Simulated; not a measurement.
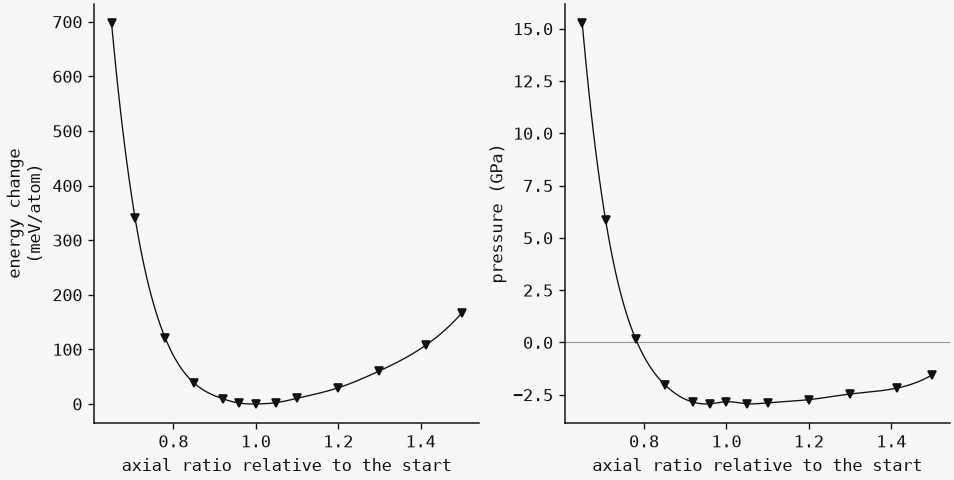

**Figure.** Energy change and pressure against relative axial ratio for InPd, space group Pm-3m (No. 221).

The energy change is 697 meV/atom at relative axial ratio 0.650 and 167 meV/atom at 1.500; the lowest computed point is at relative axial ratio 1.000 (0 meV/atom), and no other minimum shows. The pressure goes from 15.3 GPa at relative axial ratio 0.650 to −1.5 GPa at 1.500, not monotonically, with a low of −2.9 GPa at 0.960, and changes sign near 0.79.

How it was computed, with an electronic-structure code: deformation of a crystal at fixed volume, lengths along the axis scaled against those across it, fractional coordinates fixed, by plane-wave density functional theory with PAW datasets, free energies less that of the undisturbed cell, pressure positive in compression; scalar-relativistic. Level: PBEsol, no spin polarisation.

```csv
setting,value
wave cutoff,300 eV
k mesh,8×8×8
occupations,Gaussian
smearing width,0.15 eV
k shift,"(0, 0, 0) (mesh steps)"
start,as given
path,tetragonal
axis direction,"(0, 0, 1) (Cartesian unit vector)"
```

The given structure:
```xyz
2
Lattice="3.2719 0.0000 0.0000 0.0000 3.2719 0.0000 0.0000 0.0000 3.2719" Properties=species:S:1:pos:R:3 pbc="T T T"
In    0.0000    0.0000    0.0000
Pd    1.6359    1.6359    1.6359
```

Keep in mind: coarse k mesh; cutoff under the advised one; reference crystal is not relaxed.

Time and hardware: 13 of the runs behind this (PBEsol single point; inputs of 2 atoms) took 1.6 to 2.6 s of wall time each (median 2.2 s), on one thread (processor not recorded). Launch command: `dft run input.yaml --threads 1 --pin off --max-ram 1536MiB --backend cpu --events-out ev --progress --plain --runs-dir out`. The program was a development build.
